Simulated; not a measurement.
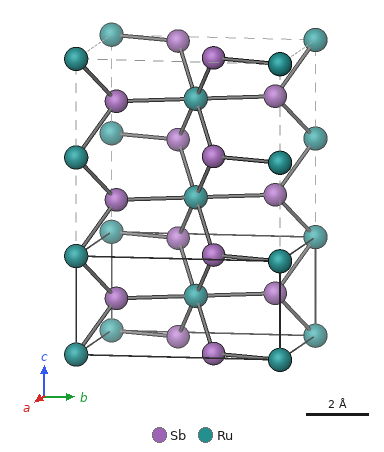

The figure gives a ball-and-stick picture of the atoms, viewed slightly off an axis. A block of 1×1×3 cells is shown, with one conventional unit cell in solid outline. Cell: a = 6.021 Å, b = 6.747 Å, c = 3.231 Å, α = 90.00°, β = 90.00°, γ = 90.00°.

The stoichiometry is Sb$_{2}$Ru. It is primitive orthorhombic, space group Pnnm (No. 58). The cell comprises 2 formula units: 4 Sb, 2 Ru. Numbers of contacts at bonding distance: Sb 4 and Ru 6.

The model was built from a structure as deposited in the Crystallography Open Database. Earlier steps of the study, as a rule a relaxation of our own, may have changed the cell and positions, so they can lie some per cent off the listed ones. An electronic-structure calculation with the program was run on it.

Time and hardware: the run behind this (6 atoms in its input, 2 SCF iterations) needed 11 min (wall time) on 4 threads of Arm Neoverse V1, with a peak memory of 3.8 GiB. The host was shared with other jobs. The program was a development build.
